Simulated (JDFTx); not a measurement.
# Run report: W, converge calculation

The run: converge calculation of W (Im-3m, 1 atom in the cell). Method and program: Kohn-Sham DFT of a periodic cell, PBE, PseudoDojo-SR-PBE-0.5-stringent, no spin polarisation (JDFTx 1.7.0 (patched build)).

The structure derives from an entry of the Crystallography Open Database.

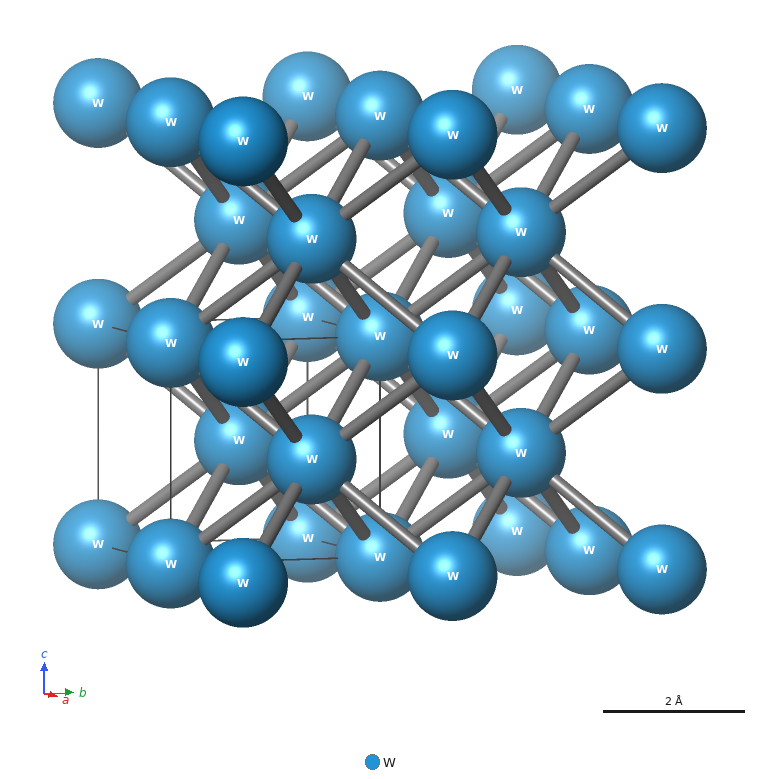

*The structure (ball-and-stick view of the cell 2 times as large as that of the calculation, set on its symmetry axes, repeated 2 × 2 × 2, seen at an oblique angle).*

Near neighbours in the crystal (not all of them lie inside the picture): W has 8 W at 2.74 Å.

### Input file
```
lattice \
   -2.9901986847     2.9901986847     2.9901986847 \
    2.9901986847    -2.9901986847     2.9901986847 \
    2.9901986847     2.9901986847    -2.9901986847
coords-type Lattice
ion W      0.0000000000     0.0000000000     0.0000000000 1

ion-species pseudo/W.upf
elec-cutoff 37
elec-ex-corr gga-PBE
kpoint-folding 12 12 12
elec-smearing MP1 0.0018374661
elec-n-bands 13
electronic-SCF nIterations 100 energyDiffThreshold 1e-09
electronic-minimize nIterations 30 energyDiffThreshold 1e-7
converge-empty-states yes
forces-output-coords Cartesian

dump-name run.$VAR
dump End Ecomponents EigStats BandEigs Kpoints Forces Stress
```

Run on 1 thread of AMD EPYC (Zen 5), 16 GiB of memory available, shared host.

Launched with:
```bash
jdftx -c 1 -i W.in -o W.out
```

### Log
```
*************** JDFTx 1.7.0 (patched build) ***************

Input parsed successfully to the following command list (including defaults):

basis kpoint-dependent
converge-empty-states yes
coords-type Lattice
core-overlap-check vector
coulomb-interaction Periodic
davidson-band-ratio 1.1
dump End Forces BandEigs EigStats Ecomponents Stress Kpoints
dump-name run.$VAR
elec-cutoff 37
elec-eigen-algo Davidson
elec-ex-corr gga-PBE
elec-n-bands 13 1
elec-smearing MP1 0.00183747
electronic-minimize  \
	dirUpdateScheme      FletcherReeves \
	linminMethod         DirUpdateRecommended \
	nIterations          30 \
	history              15 \
	knormThreshold       0 \
	maxThreshold         no \
	energyDiffThreshold  1e-07 \
	nEnergyDiff          2 \
	convergeAll          no \
	alphaTstart          1 \
	alphaTmin            1e-10 \
	updateTestStepSize   yes \
	alphaTreduceFactor   0.1 \
	alphaTincreaseFactor 3 \
	nAlphaAdjustMax      3 \
	wolfeEnergy          0.0001 \
	wolfeGradient        0.9 \
	abortOnFailedStep    no \
	fdTest               no
electronic-scf  \
	nIterations	100 \
	energyDiffThreshold	1e-09 \
	residualThreshold	1e-07 \
	mixFraction	0.5 \
	qMetric	0.8 \
	history	10 \
	nEigSteps	2 \
	eigDiffThreshold	1e-08 \
	mixedVariable	Density \
	qKerker	0.8 \
	qKappa	-1 \
	verbose	no \
	mixFractionMag	1.5
exchange-regularization WignerSeitzTruncated
fluid None
fluid-ex-corr lda-TF lda-PZ
fluid-gummel-loop 10 1.000000e-05
fluid-minimize  \
	dirUpdateScheme      PolakRibiere \
	linminMethod         DirUpdateRecommended \
	nIterations          100 \
	history              15 \
	knormThreshold       0 \
	maxThreshold         no \
	energyDiffThreshold  0 \
	nEnergyDiff          2 \
	convergeAll          no \
	alphaTstart          1 \
	alphaTmin            1e-10 \
	updateTestStepSize   yes \
	alphaTreduceFactor   0.1 \
	alphaTincreaseFactor 3 \
	nAlphaAdjustMax      3 \
	wolfeEnergy          0.0001 \
	wolfeGradient        0.9 \
	abortOnFailedStep    no \
	fdTest               no
fluid-solvent H2O 55.338 ScalarEOS \
	epsBulk 78.4 \
	pMol 0.92466 \
	epsInf 1.77 \
	Pvap 1.06736e-10 \
	sigmaBulk 4.62e-05 \
	Rvdw 2.61727 \
	Res 1.42 \
	tauNuc 343133 \
	poleEl 15 7 1
forces-output-coords Cartesian
ion W   0.000000000000000   0.000000000000000   0.000000000000000 1
ion-species pseudo/W.upf
ion-width 0
ionic-minimize  \
	dirUpdateScheme      L-BFGS \
	linminMethod         DirUpdateRecommended \
	nIterations          0 \
	history              15 \
	knormThreshold       0.0001 \
	maxThreshold         no \
	energyDiffThreshold  1e-06 \
	nEnergyDiff          2 \
	convergeAll          no \
	alphaTstart          1 \
	alphaTmin            1e-10 \
	updateTestStepSize   yes \
	alphaTreduceFactor   0.1 \
	alphaTincreaseFactor 3 \
	nAlphaAdjustMax      3 \
	wolfeEnergy          0.0001 \
	wolfeGradient        0.9 \
	abortOnFailedStep    no \
	fdTest               no
kpoint   0.000000000000   0.000000000000   0.000000000000  1.00000000000000
kpoint-folding 12 12 12
latt-move-scale 1 1 1
latt-scale 1 1 1
lattice  \
	  -2.990198684700000    2.990198684700000    2.990198684700000  \
	   2.990198684700000   -2.990198684700000    2.990198684700000  \
	   2.990198684700000    2.990198684700000   -2.990198684700000
lattice-minimize  \
	dirUpdateScheme      L-BFGS \
	linminMethod         DirUpdateRecommended \
	nIterations          0 \
	history              15 \
	knormThreshold       0 \
	maxThreshold         no \
	energyDiffThreshold  1e-06 \
	nEnergyDiff          2 \
	convergeAll          no \
	alphaTstart          1 \
	alphaTmin            1e-10 \
	updateTestStepSize   yes \
	alphaTreduceFactor   0.1 \
	alphaTincreaseFactor 3 \
	nAlphaAdjustMax      3 \
	wolfeEnergy          0.0001 \
	wolfeGradient        0.9 \
	abortOnFailedStep    no \
	fdTest               no
lcao-params -1 1e-06 0.00183747
pcm-variant GLSSA13
perturb-minimize  \
	nIterations            0 \
	algorithm              MINRES \
	residualTol            0.0001 \
	residualDiffThreshold  0.0001 \
	CGBypass               no \
	recomputeResidual      no
spintype no-spin
subspace-rotation-factor 1 yes
symmetries automatic
symmetry-threshold 0.0001

---------- Setting up symmetries ----------

Found 48 point-group symmetries of the bravais lattice
Found 48 space-group symmetries with basis
Applied RMS atom displacement 0 bohrs to make symmetries exact.

---------- Initializing the Grid ----------
R =
[      -2.9902       2.9902       2.9902  ]
[       2.9902      -2.9902       2.9902  ]
[       2.9902       2.9902      -2.9902  ]
unit cell volume = 106.945
G =
[ -2.73906e-17    1.05063    1.05063  ]
[    1.05063 -2.73906e-17    1.05063  ]
[    1.05063    1.05063 -2.73906e-17  ]
Minimum fftbox size, Smin = [  32  32  32  ]
Chosen fftbox size, S = [  32  32  32  ]

---------- Exchange Correlation functional ----------
Initalized PBE GGA exchange.
Initalized PBE GGA correlation.

---------- Setting up pseudopotentials ----------
Width of ionic core gaussian charges (only for fluid interactions / plotting) set to 0

Reading pseudopotential file 'pseudo/W.upf':
  'W' pseudopotential, 'PBE' functional
  Generated using ONCVPSP code by D. R. Hamann
  14 valence electrons, 4 orbitals, 8 projectors, 1001 radial grid points, with lMax = 3
    5S    l: 0   occupation:  2.0   eigenvalue: -2.905892
    5P    l: 1   occupation:  6.0   eigenvalue: -1.587650
    5D    l: 2   occupation:  4.0   eigenvalue: -0.164649
    6S    l: 0   occupation:  2.0   eigenvalue: -0.209951
  Core radius for overlap checks: 2.00 bohrs.

Initialized 1 species with 1 total atoms.

Folded 1 k-points by 12x12x12 to 1728 k-points.

---------- Setting up k-points, bands, fillings ----------
Reduced to 72 k-points under symmetry.
Computing the number of bands and number of electrons
Calculating initial fillings.
nElectrons:  14.000000   nBands: 13   nStates: 72

----- Setting up reduced wavefunction bases (one per k-point) -----
average nbasis = 1149.168 , ideal nbasis = 1149.626

---------- Setting up ewald sum ----------
Optimum gaussian width for ewald sums = 1.867016 bohr.
Real space sum over 2197 unit cells with max indices [  6  6  6  ]
Reciprocal space sum over 2197 terms with max indices [  6  6  6  ]

---------- Allocating electronic variables ----------
Initializing wave functions:  linear combination of atomic orbitals
Note: number of bands (13) exceeds available atomic orbitals (10)
W pseudo-atom occupations:   s ( 2 2 )  p ( 6 )  d ( 4 )
	FillingsUpdate:  mu: +0.839894847  nElectrons: 14.000000
LCAOMinimize: Iter:   0  F: -69.0008076935715025  |grad|_K:  4.987e-04  alpha:  1.000e+00
	FillingsUpdate:  mu: +0.844016895  nElectrons: 14.000000
LCAOMinimize: Iter:   1  F: -69.0018387576727292  |grad|_K:  1.474e-05  alpha:  7.086e-01  linmin: -2.767e-01  cgtest:  9.122e-01
LCAOMinimize: Encountered beta<0, resetting CG.
[... 5 lines of inner loops ...]
	FillingsUpdate:  mu: +0.844133346  nElectrons: 14.000000
LCAOMinimize: Iter:   4  F: -69.0018397800820509  |grad|_K:  2.335e-09  alpha:  8.871e-01  linmin: -1.188e-01  cgtest:  9.765e-01
LCAOMinimize: Encountered beta<0, resetting CG.
LCAOMinimize: Converged (|Delta F|<1.000000e-06 for 2 iters).

-------- Electronic minimization -----------
Will mix electronic density at each iteration.
	FillingsUpdate:  mu: +0.844133346  nElectrons: 14.000000
	FillingsUpdate:  mu: +0.829126178  nElectrons: 14.000000
SCF: Cycle:  0   F: -69.023805527202200   dF: -2.197e-02   |Residual|: 2.747e-02   |deigs|: 1.399e-01
	FillingsUpdate:  mu: +0.826327574  nElectrons: 14.000000
SCF: Cycle:  1   F: -69.024409897731559   dF: -6.044e-04   |Residual|: 1.218e-02   |deigs|: 8.147e-03
	FillingsUpdate:  mu: +0.824842767  nElectrons: 14.000000
SCF: Cycle:  2   F: -69.024484272450394   dF: -7.437e-05   |Residual|: 2.439e-03   |deigs|: 3.133e-03
	FillingsUpdate:  mu: +0.825081479  nElectrons: 14.000000
SCF: Cycle:  3   F: -69.024486393510088   dF: -2.121e-06   |Residual|: 7.631e-04   |deigs|: 6.709e-04
	FillingsUpdate:  mu: +0.824975153  nElectrons: 14.000000
SCF: Cycle:  4   F: -69.024487188498028   dF: -7.950e-07   |Residual|: 1.206e-04   |deigs|: 2.791e-04
	FillingsUpdate:  mu: +0.824968495  nElectrons: 14.000000
SCF: Cycle:  5   F: -69.024487295295657   dF: -1.068e-07   |Residual|: 8.162e-05   |deigs|: 1.244e-04
	FillingsUpdate:  mu: +0.824977694  nElectrons: 14.000000
SCF: Cycle:  6   F: -69.024487338853874   dF: -4.356e-08   |Residual|: 2.036e-05   |deigs|: 1.517e-04
	FillingsUpdate:  mu: +0.824975654  nElectrons: 14.000000
SCF: Cycle:  7   F: -69.024487346180550   dF: -7.327e-09   |Residual|: 3.589e-05   |deigs|: 1.916e-04
	FillingsUpdate:  mu: +0.824975655  nElectrons: 14.000000
SCF: Cycle:  8   F: -69.024487349121770   dF: -2.941e-09   |Residual|: 9.415e-06   |deigs|: 4.605e-04
	FillingsUpdate:  mu: +0.824975764  nElectrons: 14.000000
SCF: Cycle:  9   F: -69.024487349587957   dF: -4.662e-10   |Residual|: 7.372e-06   |deigs|: 2.545e-04
	FillingsUpdate:  mu: +0.824975877  nElectrons: 14.000000
SCF: Cycle: 10   F: -69.024487349775242   dF: -1.873e-10   |Residual|: 5.909e-06   |deigs|: 2.000e-04
SCF: Converged (|Delta E|<1.000000e-09 for 2 iters).

Setting wave functions to eigenvectors of Hamiltonian
Converging empty states (this may take a while): |deigs|: 7.218e-04

# Stress tensor in Cartesian coordinates [Eh/a0^3]:
[ -0.000204609            0            0  ]
[            0 -0.000204609            0  ]
[            0            0 -0.000204609  ]

# Ionic positions in lattice coordinates:
ion W   0.000000000000000   0.000000000000000   0.000000000000000 1

# Forces in Cartesian coordinates:
force W  -0.000000000000000  -0.000000000000000   0.000000000000000 1

# Energy components:
   Eewald =      -59.6356489414396407
       EH =        8.0084526314343023
     Eloc =      -40.5582456259353776
      Enl =       12.6016765614080199
      Exc =      -16.5815979636157564
 Exc_core =        6.8282708262199643
       KE =       20.3126350194791740
-------------------------------------
     Etot =      -69.0244574924493293
       TS =        0.0000298573259179
-------------------------------------
        F =      -69.0244873497752423

IonicMinimize: Iter:   0  F: -69.024487349775242  |grad|_K:  0.000e+00
IonicMinimize: Converged (|grad|_K<1.000000e-04).

#--- Lowdin population analysis ---
# oxidation-state W +0.148

Dumping 'run.eigStats' ...
	eMin: -1.897999 at state 0 ( [ +0.000000 +0.000000 +0.000000 ] spin 0 )
	HOMO: +0.824190 at state 50 ( [ +0.166667 +0.333333 -0.250000 ] spin 0 )
	mu  : +0.824976
	LUMO: +0.825878 at state 28 ( [ +0.083333 +0.166667 -0.166667 ] spin 0 )
	eMax: +1.600912 at state 64 ( [ +0.250000 -0.416667 -0.416667 ] spin 0 )
	HOMO-LUMO gap: +0.001688
	Optical gap  : +0.020702 at state 59 ( [ +0.250000 +0.333333 -0.333333 ] spin 0 )
Done!
```

### Results in brief

- outcome: converged
- space group (tolerance 0.01 Å): Im-3m (229)
- electrons treated: 14
- free energy: −1878.2520 eV
- Fermi energy: 22.449 eV
- gap on the k-point mesh: none (metallic)
- pressure: 6.02 GPa
- largest force (length of the vector): under 0.001 eV/Å
- wall time: 16 s
- peak memory: 0.1 GiB

### Notes

Spin–orbit coupling is left out, which matters for W. The cell is under a pressure of 6.0 GPa at this level, so it is not at its volume of zero pressure.
